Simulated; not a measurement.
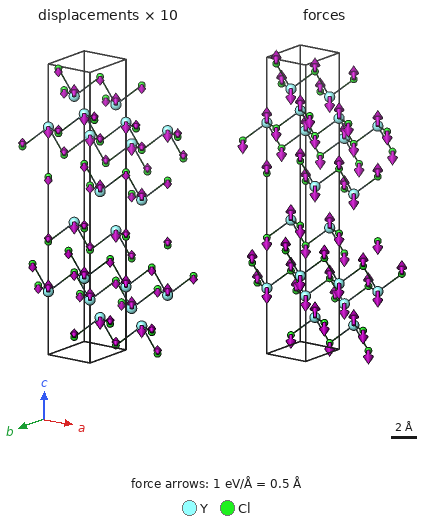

Left: crystalline YCl (set up in R-3m) in its unrelaxed database cell, with purple arrows for the displacements applied to it (without the part that the change of the cell carries along). Right: the displaced structure with the computed forces. Besides, the cell is strained by +2.0 % along c and −7.0 % across it (volume −11.7 %). Style: ball-and-stick. Shown: the conventional cell (3 times the calculation's cell), repeated 2 × 1 × 1 with one cell outlined, from a free direction. Lengths and directions refer to the drawn axes.

Level of theory: DFT PBE, scalar-relativistic, plane waves, PAW. Set-up: plane-wave cutoff 420 eV; k-point mesh 15 × 15 × 15; occupations gaussian; smearing width 0.1 eV; no spin polarisation.

Q: Describe the distortion and the response.

A: Atoms are displaced by up to 0.12 Å (root mean square over those that move 0.10 Å) relative to the cell. No relaxation follows. Among the bonded contacts that change: Cl–Y 2.750 → 2.528 Å. The space group stays R-3m (No. 166). Energy change: +295 meV per atom. Pressure: 1.7 GPa before, 14.9 GPa after. The principal stresses (compression positive) are 12.1 GPa along c and 16.4 GPa across it. The largest forces, 3.1 eV/Å, act on 2 Y atoms of the calculation's cell. The forces point straight back along the displacements (cosine −1.00).

Of two timed runs behind this (PBE single point; inputs of 4 atoms), the shorter took 74 s of wall time and the longer 99 s, on one thread of Arm Neoverse N1. Launch command: `dft run input.yaml --threads 1 --pin off --max-ram 1331MiB --backend cpu --events-out ev --progress --plain --runs-dir out`. The hosts were shared, so the times are rough. The program was a development build.
